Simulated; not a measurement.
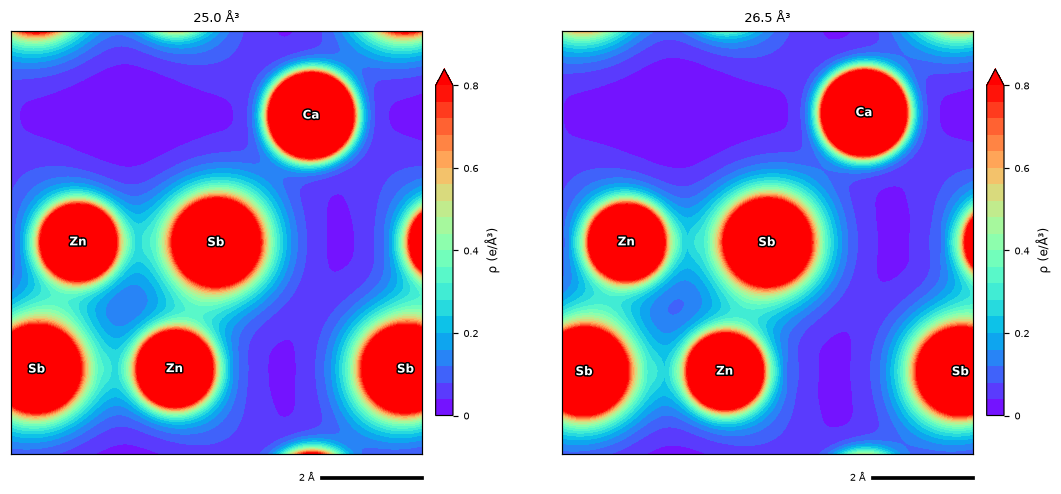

CaZn$_{2}$Sb$_{2}$. The valence pseudo-density of cells scaled evenly to different volumes (given per atom above each panel), on the (110) plane of each (indices in the axes of the cell below), at one length scale and on one colour scale.

The calculation used Kohn-Sham DFT of a periodic cell, PBE, built-in PAW.

Core electrons are frozen (PAW), and the valence fields are smoothed inside the atomic spheres.

The largest cell:

```xyz
5
Lattice="4.4994 0.0000 0.0000 -2.2497 3.8966 0.0000 0.0000 0.0000 7.5622" Properties=species:S:1:pos:R:3 pbc="T T T"
Sb    2.2497    1.2989    5.6180
Sb    0.0000    2.5978    1.9442
Zn    2.2497    1.2989    2.7927
Zn    0.0000    2.5978    4.7695
Ca    0.0000    0.0000    0.0000
```

| volume (Å³/atom) | Zn–Sb contact in the plane (Å) | ρ at its midpoint (e/Å³) | pressure (GPa) | 
| --- | --- | --- | --- |
| 24.99 | 2.679 | 0.352 | 2.3 | 
| 25.50 | 2.697 | ? | ? | 
| 26.52 | 2.733 | 0.325 | −0.7 | 

**What values belong in the row with question marks?**

Over the known rows ln ρ falls by 1.48 per Å of Zn–Sb distance (the line through the two), which gives 0.343 e/Å³ at 2.697 Å; the calculation gives 0.343 e/Å³. For the pressure, a straight line in volume between the neighbouring rows gives 1.3 GPa; the calculation gives 1.2.

Timing: 3 timed runs behind this (PBE single point; inputs of 5 atoms) took 3.5 to 4.8 s of wall time each, on 2 threads of Intel Xeon Platinum 8581C (Emerald Rapids). Launch command: `dft run input.yaml --threads 2 --pin off --max-ram 5120MiB --backend cpu --events-out ev --progress --plain --runs-dir out`. The hosts were shared, and the program was a development build.
